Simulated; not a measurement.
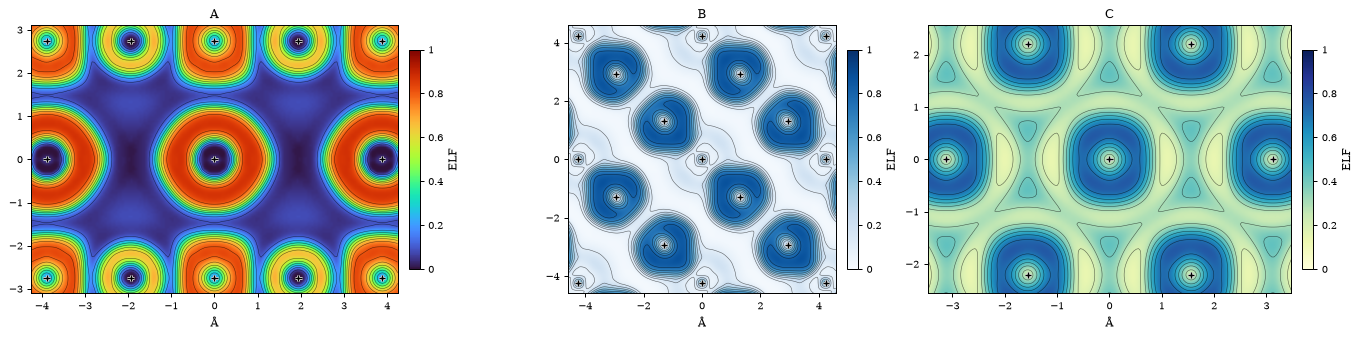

The electron localisation function of 3 systems, each on a plane through atoms (crosses mark nuclei in the plane).

Computed with Kohn-Sham DFT of a periodic cell, PBE, built-in PAW.

System 1: SiO₂, the (001) plane of the conventional cell. Space group P4₂/mnm; a cell that goes back to a database of computed crystals (as listed there, or changed since), not necessarily the ambient phase.

```yaml
crystal:
  lattice:
    - [4.23317, 0.00000, 0.00000]
    - [0.00000, 4.23317, 0.00000]
    - [0.00000, 0.00000, 2.69349]
  atoms:
    - { symbol: Si, position: [0.00000, 0.00000, 0.00000] }
    - { symbol: Si, position: [0.50000, 0.50000, 0.50000] }
    - { symbol: O, position: [0.80684, 0.19316, 0.50000] }
    - { symbol: O, position: [0.30684, 0.30684, 0.00000] }
    - { symbol: O, position: [0.19316, 0.80684, 0.50000] }
    - { symbol: O, position: [0.69316, 0.69316, 0.00000] }
```

System 2: Mo, the (101) plane of the conventional cell. Space group Im-3m; a cell that goes back to a database of computed crystals (as listed there, or changed since), not necessarily the ambient phase; computed pressure about 10 GPa in this cell.

```
CELL_PARAMETERS angstrom
3.12300 0.00000 0.00000
0.00000 3.12300 0.00000
0.00000 0.00000 3.12300
ATOMIC_POSITIONS crystal
Mo 0.00000 0.00000 0.00000
Mo 0.50000 0.50000 0.50000
```

System 3: BaTiO₃, the (101) plane of the conventional cell. Space group Pm-3m; computed pressure about 20 GPa in this cell.

Match each panel to its system.

Answer. Panel A is system 3, BaTiO₃: the plane holds Ba, Ti and O. Ti–O (1.94 Å): the ELF peaks at about 0.85 in the valence shell of O, 0.6 Å from its nucleus, and is about 0.20 at the midpoint (no shared electron pair shows on this line). Panel B is system 1, SiO₂: the plane holds Si and O. Si–O (1.84 Å): the ELF peaks at about 0.85 between the atoms. Panel C is system 2, Mo: the plane holds Mo. Mo–Mo (2.70 Å): the ELF is about 0.30 at the midpoint: no localised pair shows between them.

Wall times: PBE relaxation (6 atoms), 1.7 s; PBE cell relaxation (2 runs), 2.5 to 50 s each. They ran on 2 threads of Arm Neoverse V2. Launch command: `dft run input.yaml --threads 2 --pin off --max-ram 5632MiB --backend cpu --events-out ev --progress --plain --runs-dir out`. Each time covers all that its run computed. The hosts were shared, and the program was a development build.
